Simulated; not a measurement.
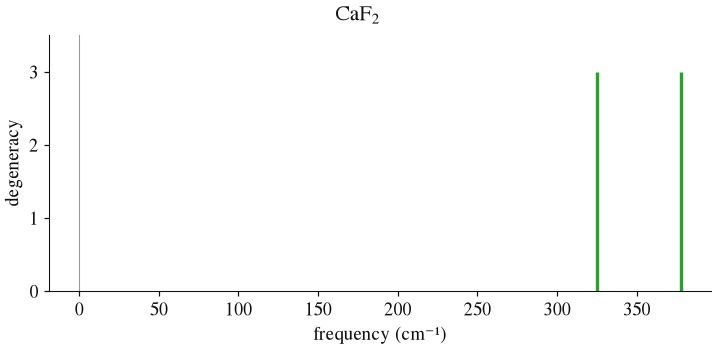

The figure shows the zone-centre optical phonon frequencies (the three acoustic modes are left out) for CaF₂, space group Fm-3m (No. 225).

Starting cell:
```cif
data_structure
_symmetry_space_group_name_H-M 'P 1'
_symmetry_Int_Tables_number 1
_cell_length_a 3.6968
_cell_length_b 3.6968
_cell_length_c 3.6968
_cell_angle_alpha 60.000
_cell_angle_beta 60.000
_cell_angle_gamma 60.000
_cell_volume 35.72
loop_
_atom_site_label
_atom_site_type_symbol
_atom_site_fract_x
_atom_site_fract_y
_atom_site_fract_z
_atom_site_occupancy
Ca1 Ca 0.00000 0.00000 0.00000 1
F1 F 0.25000 0.25000 0.25000 1
F2 F 0.75000 0.75000 0.75000 1
```

Method: harmonic phonon frequencies at the zone centre with atoms at rest in the given cell, without the long-range term of polar modes, the three translations left out, imaginary frequencies are negative; plane waves with PAW datasets, Γ-centred k mesh. Level: PBEsol, no spin polarisation.

wave cutoff 420 eV; k mesh 8×8×8; occupations fixed; pressure 12 GPa; phonon method linear response.

Q: Are there unstable modes?

A: No frequency is imaginary, so the structure is stable to these displacements (zone-boundary modes weren't tested here).

Q: Where does the highest mode lie?

A: The highest mode lies at 378.1 cm⁻¹ (without the field of polar modes).

Q: List the optical modes with their degeneracies.

A: 325.0 (×3), 378.1 (×3) cm⁻¹.

Time and hardware: a run of the PBEsol phonon calculation behind this took 28 s of wall time on one thread of AMD EPYC 7R43 (Zen 3), with a peak memory of 0.55 GiB. The command was `dft run input.yaml --threads 1 --pin off --max-ram 3072MiB --backend cpu --events-out ev --progress --plain --runs-dir out`. The host was shared, and the program was a development build.
